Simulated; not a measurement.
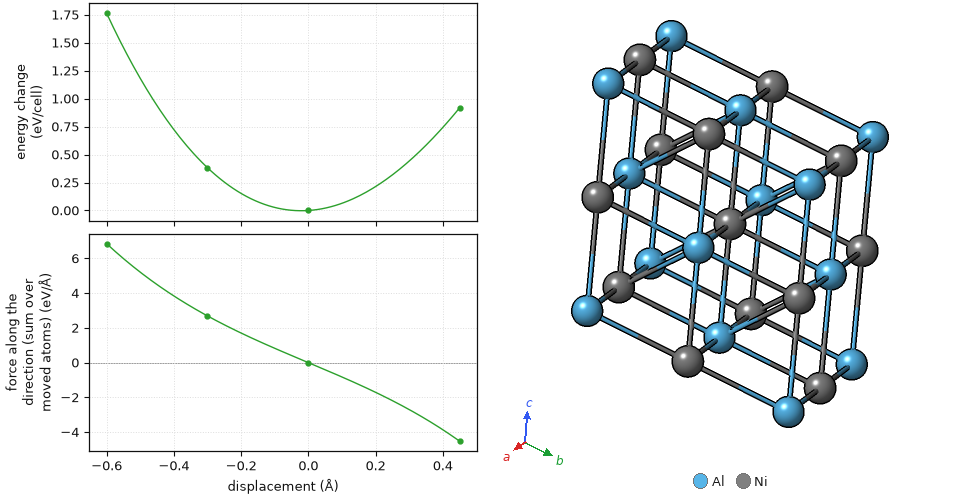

The plot gives the computed energy change and force along the direction (sum over moved atoms) against displacement for AlNi, space group Pm-3m (No. 221). The cell is drawn beside the plot.

Cell as given: a = 5.011 Å, b = 5.011 Å, c = 5.011 Å, α = 109.47°, β = 109.47°, γ = 109.47°; 8 atoms.

Computed with an electronic-structure code: one atom of a crystal moved along a line, all else fixed, by plane-wave density functional theory with PAW datasets, free energies less that of the undisturbed cell; scalar-relativistic. Level: PBE, no spin polarisation.

```json
{"setting": "wave cutoff", "value": "420 eV"}
{"setting": "k mesh", "value": "14×14×14"}
{"setting": "occupations", "value": "Gaussian"}
{"setting": "smearing width", "value": "0.15 eV"}
{"setting": "k shift", "value": "(0, 0, 0) (mesh steps)"}
{"setting": "start", "value": "relaxed"}
{"setting": "moved atom", "value": "1"}
{"setting": "direction", "value": "(0.7071, 0.7071, 0) (Cartesian unit vector)"}
```

Tabulate the plotted points.

```json
{"displacement (Å)": "-0.60", "energy change (eV/cell)": "1.76", "force along the direction (sum over moved atoms) (eV/Å)": "6.8"}
{"displacement (Å)": "-0.30", "energy change (eV/cell)": "0.38", "force along the direction (sum over moved atoms) (eV/Å)": "2.7"}
{"displacement (Å)": "0.00", "energy change (eV/cell)": "0.00", "force along the direction (sum over moved atoms) (eV/Å)": "0.0"}
{"displacement (Å)": "0.45", "energy change (eV/cell)": "0.92", "force along the direction (sum over moved atoms) (eV/Å)": "-4.5"}
```

Note: no spin polarisation, a magnetic state may lie lower.

Timing: 4 of the runs behind this (PBE single point; inputs of 8 atoms) took 10 to 73 s of wall time each, on one thread of AMD EPYC 9R45 (Zen 5). Launch command: `dft run input.yaml --threads 1 --pin off --max-ram 2560MiB --backend cpu --events-out ev --progress --plain --runs-dir out`. The hosts were shared, so the times are rough. The program was a development build.
